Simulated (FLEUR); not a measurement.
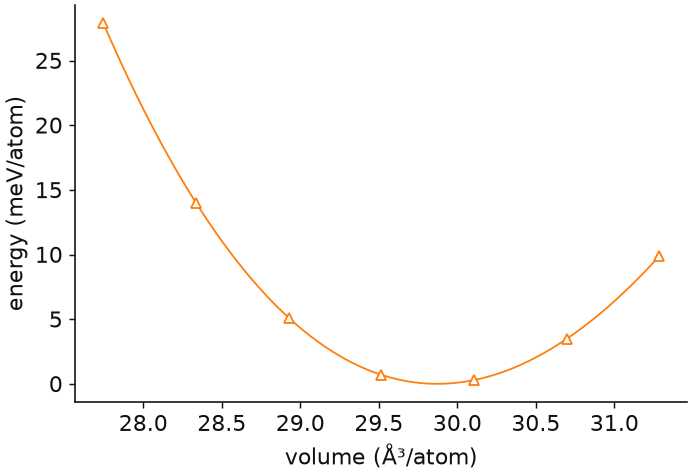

The plot gives the computed energy against volume for SiTe₂, space group P-3m1 (No. 164).

Cell as given: a = 3.800 Å, b = 3.800 Å, c = 7.079 Å, α = 90.00°, β = 90.00°, γ = 120.00°; 3 atoms.

Method: all-electron LAPW DFT, no spin polarisation; energies at scaled volumes of the given cell, shape and fractions fixed, counted from the fit's minimum, third-order Birch-Murnaghan fit (FLEUR MaX-R8.1 (later development tree)). Level: PBE.

```csv
setting,value
k mesh,8×8×4
occupations,Fermi–Dirac
smearing width,0.05 eV
potentials,all electron
program settings,"basis FLAPW, kmax 3.95 1/bohr"
```

The numbers behind the figure:

| volume (Å³/atom) | energy (meV/atom) |
| --- | --- |
| 27.75 | 27.91 |
| 28.34 | 14.01 |
| 28.93 | 5.11 |
| 29.52 | 0.69 |
| 30.11 | 0.28 |
| 30.70 | 3.51 |
| 31.29 | 9.90 |

Keep in mind: the atomic fractions, and in a volume scan the shape, are frozen while scaling, which makes layered, chain and framework solids too stiff.
